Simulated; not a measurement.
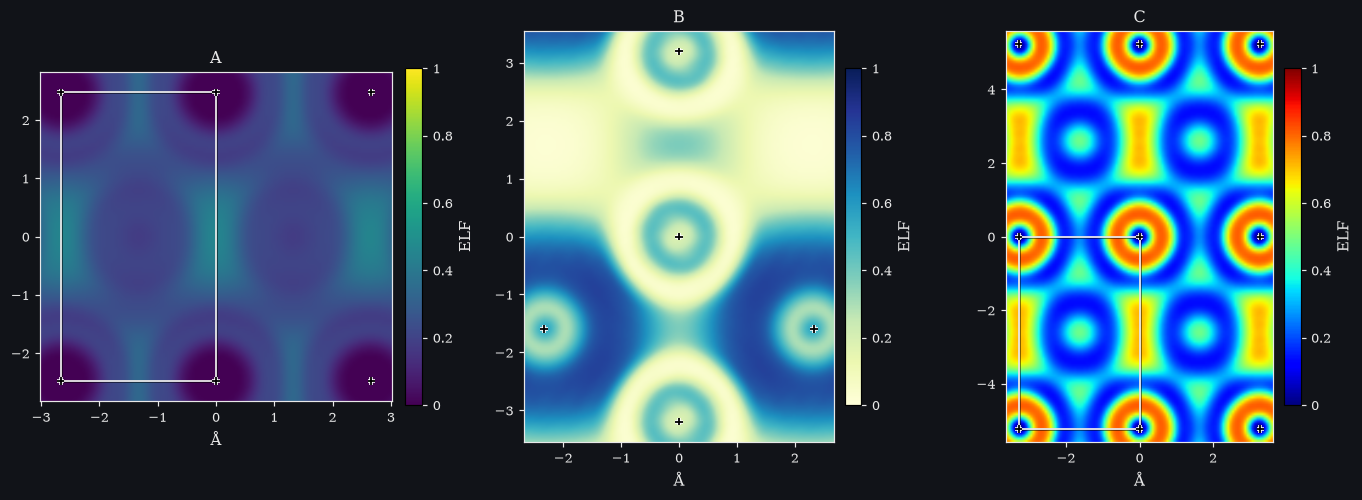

The electron localisation function of 3 systems, each on a plane through atoms (crosses mark nuclei in the plane).

Level of theory: DFT, PBEsol, PAW with the program's default frozen-core files, scalar-relativistic.

System 1: Mg2Si, the (100) plane of the conventional cell. Space group I4/mmm; changed on purpose from its base cell (equal xx and yy strain of +3 %, PAW files); computed pressure about −4 GPa in this cell.

System 2: Zn, the (010) plane of the conventional cell. Space group P6₃/mmc; computed pressure about −6 GPa in this cell.

```
Zn
1.0
     2.66480    0.00000    0.00000
    -1.33240    2.30778    0.00000
     0.00000    0.00000    4.94670
Zn
2
Cartesian
  0.0000 1.5385 1.2367
  1.3324 0.7693 3.7100
```

System 3: Zr, the (100) plane of the conventional cell. Space group P6₃/mmc; computed pressure about −7 GPa in this cell.

```xyz
2
Lattice="3.2850 0.0000 0.0000 -1.6425 2.8449 0.0000 0.0000 0.0000 5.2314" Properties=species:S:1:pos:R:3 pbc="T T T"
Zr    0.0000    1.8966    1.3078
Zr    1.6425    0.9483    3.9235
```

**Which map belongs to which system?**

Panel A is system 2, Zn: the plane holds Zn. Zn–Zn (2.66 Å): the ELF is about 0.35 at the midpoint. Panel B is system 1, Mg2Si: the plane holds Mg and Si. Mg–Si (2.82 Å): the ELF peaks at about 0.85 in the valence shell of Si, 1.1 Å from its nucleus, and is about 0.80 at the midpoint. Panel C is system 3, Zr: the plane holds Zr. Zr–Zr (3.28 Å): the ELF is about 0.25 at the midpoint: no shared electron pair shows on this line.

Time and hardware: 3 timed runs behind this (inputs of 2 to 3 atoms) took 7.1 to 15 s of wall time each, on one thread of various Arm Neoverse processors. Launch command of the longest: `dft run input.yaml --threads 1 --pin off --max-ram 3072MiB --backend cpu --events-out ev --progress --plain --runs-dir out`. The hosts were shared with other jobs. The program was a development build.
